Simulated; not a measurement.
System: SnO₂, space group R-3m (No. 166).

Structure:
```yaml
crystal:
  lattice:
    - [0.00000, 3.70617, 4.35495]
    - [-3.20964, -1.85309, 4.35495]
    - [3.20964, -1.85309, 4.35495]
  atoms:
    - { symbol: Sn, position: [0.50000, 0.50000, 0.50000] }
    - { symbol: Sn, position: [0.50000, 0.00000, 0.00000] }
    - { symbol: Sn, position: [0.00000, 0.00000, 0.50000] }
    - { symbol: Sn, position: [0.00000, 0.50000, 0.00000] }
    - { symbol: O, position: [0.24125, 0.24125, 0.24125] }
    - { symbol: O, position: [0.24125, 0.74125, 0.74125] }
    - { symbol: O, position: [0.74125, 0.74125, 0.24125] }
    - { symbol: O, position: [0.74125, 0.24125, 0.74125] }
    - { symbol: O, position: [0.75875, 0.75875, 0.75875] }
    - { symbol: O, position: [0.75875, 0.25875, 0.25875] }
    - { symbol: O, position: [0.25875, 0.25875, 0.75875] }
    - { symbol: O, position: [0.25875, 0.75875, 0.25875] }
```

Method: one atom of a crystal moved along a line, all else fixed, by plane-wave density functional theory with PAW datasets, free energies less that of the undisturbed cell; scalar-relativistic. Level: r2SCAN, no spin polarisation.

wave cutoff 500 eV; k mesh 6×6×6; occupations Gaussian; smearing width 0.05 eV; k shift (0, 0, 0) (mesh steps); start relaxed; moved atom 1; direction (0, 0, 1) (Cartesian unit vector).

Describe the result: the energy change against displacement. The displacement takes the values −0.30, −0.18, −0.06, 0.00, 0.12, 0.24 Å.

The energy rises on both sides of the starting structure, which is therefore the lowest of these points. The energy change is 0.5092 eV/cell at displacement −0.30 Å and 0.3325 eV/cell at 0.24 Å; the lowest computed point is at displacement 0.00 Å (0.0000 eV/cell), and no other minimum shows.

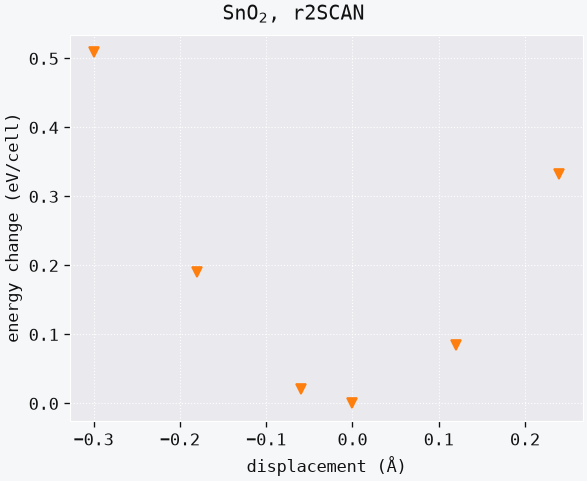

Time and hardware: 6 of the runs behind this (r2SCAN single point; inputs of 12 atoms) took 39 to 83 s of wall time each (median 59 s), on one thread of Arm Neoverse V1. Launch command: `dft run input.yaml --threads 1 --pin off --max-ram 2560MiB --backend cpu --events-out ev --progress --plain --runs-dir out`. The hosts were shared with other jobs. The program was a development build.
